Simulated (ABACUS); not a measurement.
Tune calculation of NbC (part 4 of 4)

NbC (Fm-3m, 2 atoms in the cell); Kohn-Sham DFT of a periodic cell, LDA, PseudoDojo NC SR 0.4.1 LDA standard, no spin polarisation (ABACUS 3.10.1); cutoff 1115.67 eV, 8×8×8 k-mesh, fermi-dirac of 0.1 eV. The structure derives from an entry of the Crystallography Open Database. The run did not end well. It belongs to a series of runs on one base structure; here: mixing_type: plain.

Geometry of the input (Å; fractional positions):
```
0.0000  2.2346  2.2346
2.2346  0.0000  2.2346
2.2346  2.2346  0.0000
Nb 0.0000  0.0000  0.0000
C  0.5000  0.5000  0.5000
```

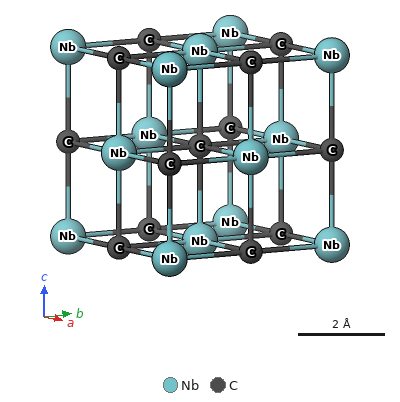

Figure 1. The structure as given in the input (ball-and-stick view of the cell 4 times as large as that of the calculation, set on its symmetry axes, seen at an oblique angle). An atom can appear more than once, as a periodic image.

Log, continued
```
----------------------------------------------------------
     Energy           Rydberg                 eV
----------------------------------------------------------
 E_KohnSham     -135.1473687523      -1838.7742847389
 E_Harris       -131.4304774667      -1788.2033844074
 E_Fermi        1.2983787376         17.6653489940
----------------------------------------------------------

 PW ALGORITHM --------------- ION=   1  ELEC=  57--------------------------------

 Density error is 3.60343322517
                          Error Threshold = 0.00647971833555
----------------------------------------------------------
     Energy           Rydberg                 eV
----------------------------------------------------------
 E_KohnSham     -135.2391024158      -1840.0223852609
 E_Harris       -142.7668272652      -1942.4423361886
 E_Fermi        1.4436894508         19.6424026731
----------------------------------------------------------

 PW ALGORITHM --------------- ION=   1  ELEC=  58--------------------------------

 Density error is 3.60338190608
                          Error Threshold = 0.00647971833555
----------------------------------------------------------
     Energy           Rydberg                 eV
----------------------------------------------------------
 E_KohnSham     -135.1474360754      -1838.7752007165
 E_Harris       -131.4305176289      -1788.2039308425
 E_Fermi        1.2983819092         17.6653921454
----------------------------------------------------------

 PW ALGORITHM --------------- ION=   1  ELEC=  59--------------------------------
[... levels at 8 k points of this process ...]

 Density error is 3.60350074958
                          Error Threshold = 0.00647971833555
----------------------------------------------------------
     Energy           Rydberg                 eV
----------------------------------------------------------
 E_KohnSham     -135.2390326796      -1840.0214364511
 E_KS(sigma->0) -135.2382409884      -1840.0106649399
 E_Harris       -142.7666498628      -1942.4399225054
 E_band         -0.5989344033        -8.1489206131
 E_one_elec     -3.4628598850        -47.1146258120
 E_Hartree      14.0209573710        190.7649116601
 E_xc           -30.4107147332       -413.7590006242
 E_Ewald        -113.8530498723      -1549.0502129418
 E_entropy(-TS) -0.0015833824        -0.0215430225
 E_descf        -1.5317821776        -20.8409657107
 E_exx          0.0000000000         0.0000000000
 E_Fermi        1.4436879865         19.6423827506
----------------------------------------------------------

 PW ALGORITHM --------------- ION=   1  ELEC=  60--------------------------------

 Density error is 3.60354505493
                          Error Threshold = 0.00647971833555
----------------------------------------------------------
     Energy           Rydberg                 eV
----------------------------------------------------------
 E_KohnSham     -135.1473742843      -1838.7743600057
 E_KS(sigma->0) -135.1461311432      -1838.7574462022
 E_Harris       -131.4305072727      -1788.2037899398
 E_band         -4.1519480318        -56.4901510330
 E_one_elec     -11.2871477120       -153.5695230506
 E_Hartree      17.6916243736        240.7068983572
 E_xc           -30.7420747046       -418.2673843247
 E_Ewald        -113.8530498723      -1549.0502129418
 E_entropy(-TS) -0.0024862824        -0.0338276070
 E_descf        3.0457599133         41.4396895612
 E_exx          0.0000000000         0.0000000000
 E_Fermi        1.2983806676         17.6653752522
----------------------------------------------------------

 !! convergence has not been achieved @_@

 STATE ENERGY(eV) AND OCCUPATIONS    NSPIN == 1
 1/8 kpoint (Cartesian) = 0.0000 0.0000 0.0000 (1917 pws)
       1       -40.7512     0.00390625
       2       -16.1649     0.00390625
       3       -16.1649     0.00390625
       4       -16.1649     0.00390625
       5        7.46424     0.00390625
       6        15.4597     0.00390625
       7        15.4597     0.00390625
       8        15.4597     0.00390625
       9        17.1141     0.00389055
      10        17.1141     0.00389055
      11        22.7429    3.46859e-25
      12        22.7429    3.46859e-25
      13        22.7429    3.46859e-25

 2/8 kpoint (Cartesian) = 0.027970 0.027970 0.027970 (1883 pws)
       1       -40.7390      0.0312500
       2       -16.2598      0.0312500
       3       -16.1758      0.0312500
       4       -16.1758      0.0312500
       5        7.88401      0.0312500
       6        15.0514      0.0312500
       7        15.5479      0.0312500
       8        15.5479      0.0312500
       9        16.6959      0.0312481
      10        16.6959      0.0312481
      11        22.2136    5.52538e-22
      12        23.8198    5.84048e-29
      13        23.8198    5.84048e-29

 3/8 kpoint (Cartesian) = 0.055940 0.055940 0.055940 (1889 pws)
       1       -40.7092      0.0312500
       2       -16.4838      0.0312500
       3       -16.2022      0.0312500
       4       -16.2022      0.0312500
       5        9.00439      0.0312500
       6        14.1362      0.0312500
       7        14.9687      0.0312500
       8        14.9687      0.0312500
       9        17.0295      0.0311960
      10        17.0295      0.0311960
      11        21.4746    8.94590e-19
      12        26.0880    8.23482e-39
      13        26.0880    8.23482e-39

 4/8 kpoint (Cartesian) = 0.083910 0.083910 0.083910 (1889 pws)
       1       -40.6788      0.0312500
       2       -16.7017      0.0312500
       3       -16.2284      0.0312500
       4       -16.2283      0.0312500
       5        10.4322      0.0312500
       6        13.1243      0.0312500
       7        14.2389      0.0312500
       8        14.2395      0.0312500
       9        17.9904     0.00116576
      10        17.9949     0.00111693
      11        21.3671    2.62222e-18
      12        26.5375    9.20137e-41
      13        28.3877    8.47893e-49

 5/8 kpoint (Cartesian) = 0.11188 0.11188 0.11188 (1892 pws)
       1       -40.6669      0.0156250
       2       -16.7901      0.0156250
       3       -16.2389      0.0156250
       4       -16.2389      0.0156250
       5        11.4147      0.0156250
       6        12.3738      0.0156250
       7        13.9680      0.0156250
       8        13.9681      0.0156250
       9        18.4933    3.96236e-06
      10        18.4942    3.92899e-06
      11        21.7027    4.56924e-20
      12        25.0071    2.03757e-34
      13        29.5412    4.14601e-54

 6/8 kpoint (Cartesian) = 0.0000 0.0000 0.055940 (1900 pws)
       1       -40.7336      0.0234375
       2       -16.2541      0.0234375
       3       -16.1981      0.0234375
       4       -16.1981      0.0234375
       5        8.00809      0.0234375
       6        14.9909      0.0234375
       7        15.6773      0.0234375
       8        15.6773      0.0234375
       9        15.7247      0.0234375
      10        17.2941      0.0228789
      11        23.0857    6.75536e-26
      12        23.0857    6.75536e-26
      13        23.8201    4.36617e-29

[... levels at 2 further k points ...]

------------------------------------------------------------------------------------------
 TOTAL-FORCE (eV/Angstrom)
------------------------------------------------------------------------------------------
                       Nb1         0.0000000000         0.0000000000         0.0000000000
                        C1         0.0000000000         0.0000000000         0.0000000000
------------------------------------------------------------------------------------------

----------------------------------------------------------------
 TOTAL-STRESS (KBAR)
----------------------------------------------------------------
      4239.4344445660        -0.0000000000        -0.0000000000
         0.0000000000      4239.4344445660        -0.0000000000
         0.0000000000        -0.0000000000      4239.4344445660
----------------------------------------------------------------
 TOTAL-PRESSURE: 4239.434445 KBAR

 --------------------------------------------
 !FINAL_ETOT_IS -1838.7743600056940068 eV
 --------------------------------------------
```

Outcome

| quantity | value |
| --- | --- |
| outcome | not converged |
| space group (tolerance 0.01 Å) | Fm-3m (225) |
| electrons treated | 17 |
| free energy | −1838.7744 eV |
| Fermi energy | 17.665 eV |
| gap on the k-point mesh | none (metallic) |
| pressure | 423.94 GPa |
| largest force (length of the vector) | under 0.001 eV/Å |
| wall time | 20 s (CPU time 78 s) |
| peak memory | 0.24 GiB |

What went wrong

The run did not converge. Its last values aren't those of a finished run. Further notes kept with the run: SCF not converged.

Hardware used: 4 MPI ranks of Intel Xeon 6975P-C (Granite Rapids). The host was shared with other jobs.
